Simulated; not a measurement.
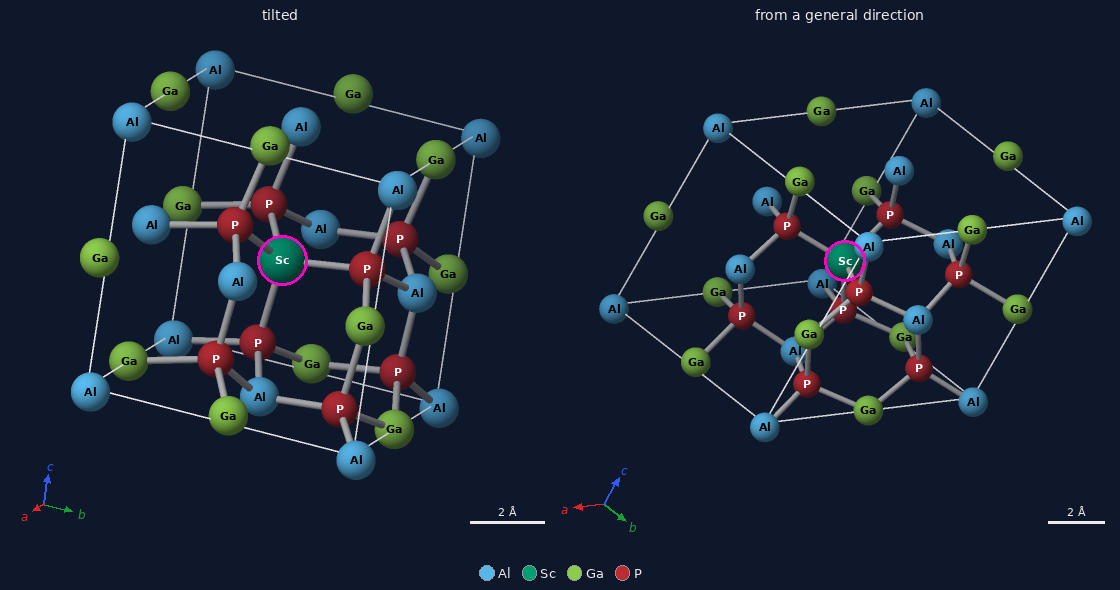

This ball-and-stick model is shown slightly off an axis and from a general direction. Lines trace the edges of the supercell. The host is AlGaP2, in a cell of 16 sites, and the cell carries a charge of -1. A ring marks the defect's site.

How does this supercell depart from the perfect host?

Scandium on a gallium site (a substitutional impurity). It is bonded to four P in a distorted tetrahedral arrangement at about 2.5 Å.

Run with DFT PBE, scalar-relativistic, plane waves, PAW and these settings: 420 eV cutoff, 1×1×1 k-mesh, Gaussian smearing of 0.01 eV, collinear spins.

Does the calculation give a net moment?

Yes, a net moment of 1.0 μB per cell in this solution.

The atoms were relaxed in the host's cell with DFT PBE, scalar-relativistic, plane waves, PAW.

The PBE relaxation behind this (16 atoms in its input) took 9.7 s of wall time on 4 threads of Arm Neoverse V1, with a peak memory of 0.6 GiB. The machine was shared, and the program was a development build.
